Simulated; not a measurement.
**Run report: Ge₄₈Si, single-point calculation (part 2 of 2)**

Ge₄₈Si (defect cell, 49 atoms in the cell); DFT PBE, scalar-relativistic, plane waves, PAW, spin-polarised; cutoff 420 eV, 2×2×2 k-mesh, Gaussian smearing of 0.05 eV, collinear spins. The structure derives from a Materials Project entry.

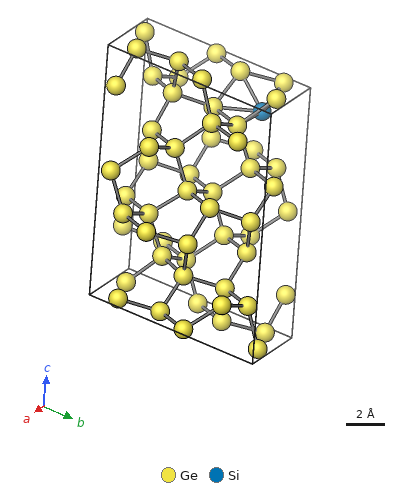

Fig. 1: The input geometry (ball-and-stick view of the cell of the calculation, seen slightly off an axis). An atom can appear more than once, as a periodic image.

Log, continued
```
  k-point 1 ↑: bands = ["-16.3064", "-16.2889", "-16.2806", "-16.2694", "-16.2659", "-16.2614", "-16.2534", "-16.2512", "-16.2503", "-16.2387", ... 146 levels left out ..., "-15.9548", "-15.9543", "-15.9517", "-15.9490", "-15.9468", "-15.9459", "-15.9456", "-15.9433", "-15.9389", "-15.9385", "-15.9376", "-15.9354", "-15.9337", "-15.9304", "-15.9298", "-15.9297", "-15.9248", "-15.9245", "-15.9216", "-15.9198", "-15.9192", "-15.9169", "-15.9159", "-15.9143", "-15.9124", "-15.9109", "-15.9074", "-15.9070", "-15.9057",
      "-15.9027", "-15.9022", "-15.8990", "-15.8980", "-15.8939", "-15.8935", "-15.8927", "-15.8917", "-15.8903", "-15.8882", "-15.8872", "-15.8831", "-15.8820", "-15.8802", "-15.8794", "-15.8771", "-15.8757", "-15.8754", "-15.8726", "-15.8703", "-15.8675", "-15.8659", "-15.8624", "-15.8612", "-15.8590", "-15.8512", "-15.8505", "-15.8445", "-15.8429", "-15.8426", "-15.8411", "-15.8398", "-15.8363", "-15.8346", "-15.8296", "-15.8256", "-15.8255", "-15.8242", "-15.8195", "-15.8187",
      "-15.8163", "-15.8155", "-15.8152", "-15.8122", "-15.8087", "-15.8061", "-15.8055", "-15.7977", "-15.7963", "-15.7949", "-15.7938", "-15.7878", "-15.7856", "-15.7795", "-15.7740", "-4.1634", "-3.8970", "-3.0657", "-2.7900", "-2.7685", "-2.7168", "-2.3990", "-2.2911", "-2.1262", "-2.0761", "-2.0309", "-1.9934", "-1.9884", "-1.9745", "-1.9345", "-1.9203", "-1.8870", "-1.8844", "-1.8805", "-1.8330", "-0.7819", "-0.6259", "-0.2634", "-0.1913", "-0.1482",
      "-0.1072", "0.2335", "0.3174", "0.6837", "1.0602", "1.2863", "1.4145", "1.4230", "1.4651", "1.4836", "1.5518", "1.5593", "1.5653", "1.6860", "1.7831", "2.3473", "2.3677", "2.4521", "2.8083", "2.8615", "2.9136", "2.9740", "3.9731", "4.0649", "4.1129", "4.3128", "4.3936", "4.7117", "4.7599", "5.0299", "5.0489", "5.2762", "5.5394", "5.5769", "5.6202", "5.6714", "5.7324", "5.7562", "5.7799", "5.8035",
      "5.8040", "5.8135", "5.8162", "5.8589", "5.8645", "5.9062", "5.9677", "6.0052", "6.0824", "6.0846", "6.1298", "6.1502", "6.1819", "6.1935", "6.2245", "6.2576", "6.2853", "6.2910", "6.3174", "6.3757", "6.4074", "6.5643", "6.6374", "6.7981", "6.8428", "6.8545", "6.8879", "7.3769", "8.0397", "8.1170", "8.2023", "8.2817", "9.1600", "9.3759", "9.4023", "9.6244", "9.6726", "9.7675", "9.7754", "9.8265",
      "9.8556", "9.8814", "9.9169", "9.9609", "10.0081", "10.0846", "10.1885", "10.1998", "10.2441", "10.4952", "10.6068"]
  k-point 2 ↑: bands = ["-16.3063", "-16.2890", "-16.2802", "-16.2697", "-16.2644", "-16.2617", "-16.2536", "-16.2515", "-16.2487", "-16.2399", ... 146 levels left out ..., "-15.9525", "-15.9502", "-15.9487", "-15.9480", "-15.9454", "-15.9440", "-15.9421", "-15.9403", "-15.9392", "-15.9372", "-15.9364", "-15.9341", "-15.9334", "-15.9303", "-15.9274", "-15.9258", "-15.9226", "-15.9224", "-15.9217", "-15.9204", "-15.9191", "-15.9173", "-15.9155", "-15.9148", "-15.9129", "-15.9112", "-15.9094", "-15.9087", "-15.9057",
      "-15.9053", "-15.9033", "-15.9011", "-15.8990", "-15.8988", "-15.8954", "-15.8943", "-15.8921", "-15.8897", "-15.8894", "-15.8882", "-15.8869", "-15.8832", "-15.8814", "-15.8803", "-15.8770", "-15.8756", "-15.8748", "-15.8714", "-15.8701", "-15.8665", "-15.8639", "-15.8614", "-15.8587", "-15.8571", "-15.8552", "-15.8501", "-15.8480", "-15.8459", "-15.8442", "-15.8421", "-15.8363", "-15.8344", "-15.8335", "-15.8322", "-15.8296", "-15.8254", "-15.8237", "-15.8209", "-15.8181",
      "-15.8163", "-15.8148", "-15.8120", "-15.8096", "-15.8081", "-15.8042", "-15.8010", "-15.7977", "-15.7964", "-15.7956", "-15.7945", "-15.7876", "-15.7857", "-15.7795", "-15.7768", "-4.0221", "-3.7183", "-3.4192", "-3.2727", "-2.7142", "-2.5791", "-2.4860", "-2.4706", "-2.3999", "-2.3888", "-2.1293", "-2.1182", "-1.9938", "-1.9750", "-1.8198", "-1.7427", "-1.2600", "-1.2312", "-1.2055", "-1.1902", "-0.9202", "-0.8974", "-0.8639", "-0.8138", "0.1863",
      "0.2738", "0.2983", "0.4869", "0.5895", "0.6576", "0.7284", "0.7583", "1.3216", "1.3325", "1.4317", "1.6318", "1.7878", "1.8670", "1.8965", "1.9086", "2.2231", "2.2798", "2.3303", "2.3591", "2.8419", "3.9569", "4.0054", "4.1169", "4.2901", "4.3625", "4.4194", "4.4880", "4.5490", "4.5869", "4.6077", "4.6834", "4.8961", "4.9418", "5.2154", "5.2340", "5.2793", "5.3299", "5.4266", "5.4476", "5.4952",
      "5.5461", "5.5718", "5.5998", "5.6660", "5.6782", "5.7175", "5.7556", "6.1491", "6.2193", "6.3131", "6.3341", "6.3959", "6.4541", "6.5448", "6.5969", "6.6019", "6.6380", "6.6493", "6.7941", "6.8103", "6.8213", "6.8343", "6.8515", "7.1755", "7.2134", "7.3177", "7.4201", "7.4750", "7.4852", "7.6677", "7.8445", "7.9486", "8.9021", "9.2015", "9.2490", "9.3253", "9.5160", "9.5455", "9.7730", "9.8797",
      "9.9795", "10.0096", "10.1692", "10.1921", "10.2534", "10.2680", "10.3067", "10.3169", "10.3491", "10.3993", "10.4742"]
  k-point 7 ↓: bands = ["-16.3067", "-16.2886", "-16.2802", "-16.2706", "-16.2630", "-16.2619", "-16.2541", "-16.2524", "-16.2492", "-16.2417", ... 146 levels left out ..., "-15.9526", "-15.9521", "-15.9506", "-15.9490", "-15.9484", "-15.9463", "-15.9429", "-15.9417", "-15.9408", "-15.9373", "-15.9365", "-15.9346", "-15.9298", "-15.9294", "-15.9291", "-15.9265", "-15.9253", "-15.9236", "-15.9225", "-15.9190", "-15.9168", "-15.9162", "-15.9156", "-15.9140", "-15.9129", "-15.9115", "-15.9082", "-15.9077", "-15.9059",
      "-15.9052", "-15.9029", "-15.9012", "-15.8973", "-15.8938", "-15.8919", "-15.8909", "-15.8909", "-15.8893", "-15.8874", "-15.8873", "-15.8842", "-15.8814", "-15.8808", "-15.8766", "-15.8766", "-15.8744", "-15.8733", "-15.8729", "-15.8688", "-15.8683", "-15.8646", "-15.8630", "-15.8592", "-15.8589", "-15.8544", "-15.8513", "-15.8472", "-15.8457", "-15.8453", "-15.8413", "-15.8400", "-15.8342", "-15.8338", "-15.8321", "-15.8301", "-15.8259", "-15.8255", "-15.8199", "-15.8192",
      "-15.8189", "-15.8167", "-15.8155", "-15.8084", "-15.8066", "-15.8050", "-15.8038", "-15.7994", "-15.7939", "-15.7934", "-15.7918", "-15.7894", "-15.7883", "-15.7756", "-15.7751", "-3.8698", "-3.3994", "-3.3274", "-3.3041", "-3.2411", "-3.2311", "-2.6914", "-2.5634", "-2.5513", "-2.4963", "-2.1800", "-2.1678", "-1.5732", "-1.5152", "-1.2665", "-1.2063", "-1.1506", "-1.1425", "-1.0892", "-1.0753", "-1.0298", "-0.9739", "-0.6572", "-0.5067", "0.0016",
      "0.0198", "0.1369", "0.4561", "0.4793", "0.5027", "0.5690", "0.7248", "0.7745", "0.7801", "0.7851", "0.8162", "1.8509", "1.8745", "2.2410", "2.5215", "2.5324", "2.5655", "2.5800", "3.7815", "3.7926", "3.9737", "3.9767", "4.0194", "4.1158", "4.1614", "4.1853", "4.2025", "4.2437", "4.2489", "4.2769", "4.2979", "4.3760", "4.4122", "4.9755", "5.0445", "5.3412", "5.3509", "5.5083", "5.5502", "5.6848",
      "5.7444", "5.7465", "5.8608", "5.9087", "5.9149", "5.9764", "5.9988", "6.0248", "6.0450", "6.1182", "6.1184", "6.2302", "6.2519", "6.5861", "6.6157", "6.6215", "6.6290", "6.8980", "6.9531", "7.0595", "7.1023", "7.1097", "7.1592", "7.2182", "7.2260", "7.2338", "7.2500", "7.4881", "7.7332", "7.7886", "7.7984", "7.8170", "8.6213", "9.1524", "9.1586", "9.2462", "9.3513", "9.4071", "9.5167", "9.6625",
      "9.8369", "9.8861", "9.9224", "10.2047", "10.2880", "10.4846", "10.5956", "10.6887", "10.7592", "10.8369", "10.8495"]
--- Löwdin populations: 49 sites ---
  site symbol       q [e]    m [muB]
     0     Ge     13.9800     0.0000
     1     Ge     13.9782     0.0000
     2     Ge     13.9798     0.0000
     3     Ge     13.9860     0.0000
     4     Ge     13.9799    -0.0000
     5     Ge     13.9814    -0.0000
     6     Ge     13.9817    -0.0000
     7     Ge     13.9847     0.0000
     8     Ge     13.9834    -0.0000
     9     Ge     13.9848    -0.0000
    10     Ge     13.9741    -0.0000
    11     Ge     13.9862    -0.0000
    12     Ge     13.9876     0.0000
    13     Ge     13.9607    -0.0000
    14     Ge     13.9709     0.0000
    15     Ge     13.9745     0.0000
    16     Ge     13.9792    -0.0000
    17     Ge     13.9847     0.0000
    18     Ge     13.9935     0.0000
    19     Ge     13.9810    -0.0000
    20     Ge     13.9787     0.0000
    21     Ge     13.9820     0.0000
    22     Ge     13.9817     0.0000
    23     Ge     13.9711    -0.0000
    24     Ge     13.9782     0.0000
    25     Ge     13.9800     0.0000
    26     Ge     13.9860     0.0000
    27     Ge     13.9798     0.0000
    28     Ge     13.9814    -0.0000
    29     Ge     13.9799    -0.0000
    30     Ge     13.9847     0.0000
    31     Ge     13.9817    -0.0000
    32     Ge     13.9848    -0.0000
    33     Ge     13.9834    -0.0000
    34     Ge     13.9862    -0.0000
    35     Ge     13.9740    -0.0000
    36     Ge     13.9877     0.0000
    37     Ge     13.9607    -0.0000
    38     Ge     13.9709     0.0000
    39     Ge     13.9745     0.0000
    40     Ge     13.9792    -0.0000
    41     Ge     13.9847     0.0000
    42     Ge     13.9935     0.0000
    43     Ge     13.9810    -0.0000
    44     Ge     13.9787     0.0000
    45     Ge     13.9820     0.0000
    46     Ge     13.9817     0.0000
    47     Ge     13.9711    -0.0000
    48     Si      3.8345    -0.0000
  spilling = 0.001648 (of n_electrons = 676.000000)
--- Band densities, each state counted as filled ---
  window                                       electrons  max residual (eV)  cut levels
  e_range: [-0.25, 0.25]             2.500000 + 2.500000             1.4e-6           0
  e_range: [-1.2, 0]                 3.125000 + 3.125000             2.5e-6           0
  e_range: [0, 1.2]                11.375000 + 11.375000             2.0e-6           0
```

The run was set up as follows.

The input
```yaml
crystal:
  lattice:
    - [-5.996379, 3.462011, 6.599378]
    - [5.996379, -3.462011, 6.599378]
    - [5.996379, 10.386033, -6.599378]
  atoms:
    - { symbol: Ge, position: [0.7036457535, 0.3619033415, 0.0031298614] }
    - { symbol: Ge, position: [0.182724149, 0.8785064218, 0.0064166487] }
    - { symbol: Ge, position: [0.029833016, 0.1980121096, 0.1652462775] }
    - { symbol: Ge, position: [0.5372239732, 0.6993969397, 0.17128268] }
    - { symbol: Ge, position: [0.3713374629, 0.0313987373, 0.338774318] }
    - { symbol: Ge, position: [0.86710444, 0.5324395039, 0.3357021935] }
    - { symbol: Ge, position: [0.7018114969, 0.8606006237, 0.498402843] }
    - { symbol: Ge, position: [0.1982855998, 0.36356177, 0.4978337105] }
    - { symbol: Ge, position: [0.0380929512, 0.6965720667, 0.6707061764] }
    - { symbol: Ge, position: [0.5331910556, 0.194157368, 0.663264064] }
    - { symbol: Ge, position: [0.371208894, 0.5130040001, 0.827906611] }
    - { symbol: Ge, position: [0.8602811281, 0.0338974184, 0.8315008622] }
    - { symbol: Ge, position: [0.1222048113, 0.4526540268, -0.0012063638] }
    - { symbol: Ge, position: [0.6062686882, 0.9366474519, 0.0016158104] }
    - { symbol: Ge, position: [0.4541666662, 0.2932623594, 0.1792831849] }
    - { symbol: Ge, position: [0.9491448697, 0.7800010428, 0.1688783914] }
    - { symbol: Ge, position: [0.7865337575, 0.116351886, 0.3351114083] }
    - { symbol: Ge, position: [0.2794702142, 0.613177453, 0.3323747408] }
    - { symbol: Ge, position: [0.1188237865, 0.9463490416, 0.5027327516] }
    - { symbol: Ge, position: [0.615669562, 0.4502539467, 0.5009973404] }
    - { symbol: Ge, position: [0.4529675761, 0.7789006397, 0.6651931569] }
    - { symbol: Ge, position: [0.9460189512, 0.2768658703, 0.6623934978] }
    - { symbol: Ge, position: [0.7950493179, 0.6050762835, 0.8332478526] }
    - { symbol: Ge, position: [0.2766571185, 0.1178701921, 0.8323207342] }
    - { symbol: Ge, position: [0.3782159295, 0.0739952951, 0.0064211759] }
    - { symbol: Ge, position: [0.8914827066, 0.5497667457, 0.0031378937] }
    - { symbol: Ge, position: [0.7221599014, 0.8843651493, 0.1712968346] }
    - { symbol: Ge, position: [0.2174968551, 0.385711528, 0.1652628396] }
    - { symbol: Ge, position: [0.0535300061, 0.7189068323, 0.3357132942] }
    - { symbol: Ge, position: [0.5576401722, 0.2177471383, 0.3387753508] }
    - { symbol: Ge, position: [0.3845366297, 0.549844849, 0.4978357524] }
    - { symbol: Ge, position: [0.8880783424, 0.0468913569, 0.4984101459] }
    - { symbol: Ge, position: [0.7193733728, 0.3803588921, 0.6632608682] }
    - { symbol: Ge, position: [0.2244114492, 0.8829020625, 0.6707136977] }
    - { symbol: Ge, position: [0.0478633337, 0.2214850834, 0.8314994827] }
    - { symbol: Ge, position: [0.5652200127, 0.7070108256, 0.8279227224] }
    - { symbol: Ge, position: [0.7963976762, 0.1268308405, -0.0012066591] }
    - { symbol: Ge, position: [0.3152353084, 0.6455812254, 0.0016087005] }
    - { symbol: Ge, position: [0.1363267061, 0.975375748, 0.1792838194] }
    - { symbol: Ge, position: [0.6391670782, 0.4699973537, 0.1688733218] }
    - { symbol: Ge, position: [0.4690593504, 0.7988355271, 0.3351008462] }
    - { symbol: Ge, position: [0.9695010789, 0.3031615433, 0.3323673829] }
    - { symbol: Ge, position: [0.8066746013, 0.6341713189, 0.5027197296] }
    - { symbol: Ge, position: [0.3010432605, 0.1355921058, 0.5009926836] }
    - { symbol: Ge, position: [0.1365748315, 0.4624932824, 0.6651840778] }
    - { symbol: Ge, position: [0.6358122791, 0.966637089, 0.6623846862] }
    - { symbol: Ge, position: [0.4784410672, 0.2884829564, 0.833246447] }
    - { symbol: Ge, position: [0.9647359962, 0.8059301261, 0.832317066] }
    - { symbol: Si, position: [0.3369728622, 0.7975097685, 0.8842197499] }
magnetization:
  spin_polarized: true
basis:
  ecutwfc: 420
  fft_grid_basis: typed
kpoints:
  mp_grid: { grid: [2, 2, 2] }
hamiltonian:
  xc: pbe
  pseudopotentials: { kind: paw }
scf:
  occupations: { method: gaussian, width: 0.05 }
  n_extra_bands: 18
output:
  forces: true
  stress: false
  eigenvalues: true
  bader: false
  write_density: false
  volumetric_format: npy
  populations: true
  band_densities:
    - { e_range: [-0.25, 0.25] }
    - { e_range: [-1.2, 0.0] }
    - { e_range: [0.0, 1.2] }
  dos:
    e_range: [-30, 8]
    de: 0.02
    method: { smearing: { sigma: 0.03, scheme: gaussian } }
    projected: { site_lists: { Ge: [Ge], Si: [Si] } }
checkpoint:
  read: start.run
  write: ck
  compress: false
  write_wavefunctions: false
  write_every: 100000
```

Launch command:
```bash
dft run input.yaml --threads 8 --pin off --max-ram 16384MiB --backend cpu --events-out ev --progress --plain --runs-dir out
```

Summary

```json
{"quantity": "outcome", "value": "converged"}
{"quantity": "electrons treated", "value": "676"}
{"quantity": "free energy", "value": "−206790.1523 eV"}
{"quantity": "Fermi energy", "value": "9.000 eV"}
{"quantity": "gap on the k-point mesh", "value": "none (metallic)"}
{"quantity": "net moment of the cell", "value": "0.00 μB"}
{"quantity": "integrated absolute moment", "value": "0.00 μB"}
{"quantity": "largest force (length of the vector)", "value": "0.017 eV/Å"}
{"quantity": "hardware", "value": "8 threads of Arm Neoverse V2, 24 GiB of memory available, shared host"}
{"quantity": "wall time", "value": "6.4 min (CPU time 49 min)"}
{"quantity": "peak memory", "value": "15 GiB"}
```

Notes on the run: no lower state was ruled out.
